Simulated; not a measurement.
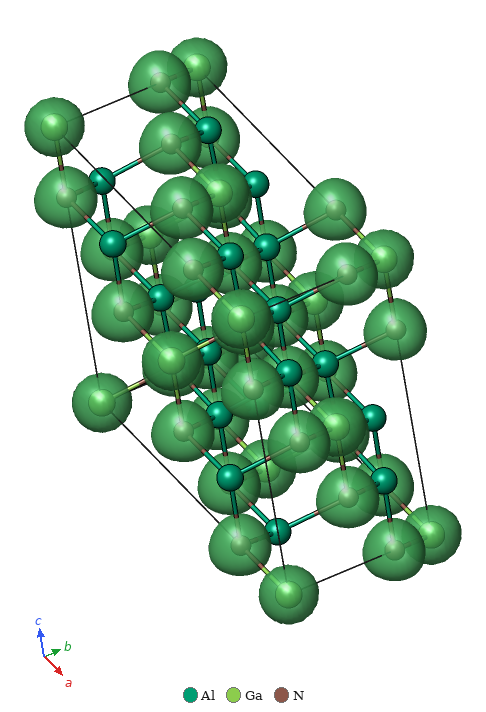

Figure. Al3GaN4. Isosurface of the valence charge density (pseudo) at 1 e/Å³ (green), seen slightly off an axis. Sticks mark near contacts.

Space group P-43m; a structure from a database of computed crystals, not necessarily the ambient phase.

The calculation used DFT PBE, scalar-relativistic, plane waves, PAW.

```cif
data_structure
_symmetry_space_group_name_H-M 'P 1'
_symmetry_Int_Tables_number 1
_cell_length_a 7.6880
_cell_length_b 7.6880
_cell_length_c 7.6880
_cell_angle_alpha 109.471
_cell_angle_beta 109.471
_cell_angle_gamma 109.471
_cell_volume 349.79
loop_
_atom_site_label
_atom_site_type_symbol
_atom_site_fract_x
_atom_site_fract_y
_atom_site_fract_z
_atom_site_occupancy
Al1 Al 0.25000 0.25000 0.50000 1
Al2 Al 0.75000 0.75000 0.50000 1
Al3 Al 0.75000 0.25000 0.00000 1
Al4 Al 0.25000 0.75000 0.00000 1
Al5 Al 0.75000 0.50000 0.75000 1
Al6 Al 0.25000 0.00000 0.75000 1
Al7 Al 0.25000 0.50000 0.25000 1
Al8 Al 0.75000 0.00000 0.25000 1
Al9 Al 0.50000 0.75000 0.75000 1
Al10 Al 0.00000 0.25000 0.75000 1
Al11 Al 0.00000 0.75000 0.25000 1
Al12 Al 0.50000 0.25000 0.25000 1
Ga1 Ga 0.50000 0.50000 0.00000 1
Ga2 Ga 0.00000 0.00000 0.00000 1
Ga3 Ga 0.00000 0.50000 0.50000 1
Ga4 Ga 0.50000 0.00000 0.50000 1
N1 N 0.50000 0.50000 0.74405 1
N2 N 0.00000 0.00000 0.74405 1
N3 N 0.00000 0.50000 0.24405 1
N4 N 0.50000 0.00000 0.24405 1
N5 N 0.50000 0.74405 0.50000 1
N6 N 0.00000 0.24405 0.50000 1
N7 N 0.00000 0.74405 0.00000 1
N8 N 0.50000 0.24405 0.00000 1
N9 N 0.74405 0.50000 0.50000 1
N10 N 0.24405 0.00000 0.50000 1
N11 N 0.24405 0.50000 0.00000 1
N12 N 0.74405 0.00000 0.00000 1
N13 N 0.25595 0.25595 0.25595 1
N14 N 0.75595 0.75595 0.25595 1
N15 N 0.75595 0.25595 0.75595 1
N16 N 0.25595 0.75595 0.75595 1
```

Which contacts does the surface bridge?

Answer. At this value the density breaks into separate islands; it holds about 55 % of the electrons treated as valence (semicore included). It bridges none of the near contacts. It is pinched off along the sampled Al–N (1.91 Å) and Ga–N (1.97 Å) contacts. On the grid the lowest density along these lines, outside the cores, is 0.55 e/Å³ (Al–N, 1.91 Å) and 0.69 e/Å³ (Ga–N, 1.97 Å).

A run of the PBE single point behind this (32 atoms in its input) needed 4.7 s of wall time on 4 threads of Arm Neoverse V1, with a peak memory of 0.72 GiB. Launch command: `dft run input.yaml --threads 4 --pin off --max-ram 10240MiB --backend cpu --events-out ev --progress --plain --runs-dir out`. The host was shared, so the time is rough. The program was a development build.
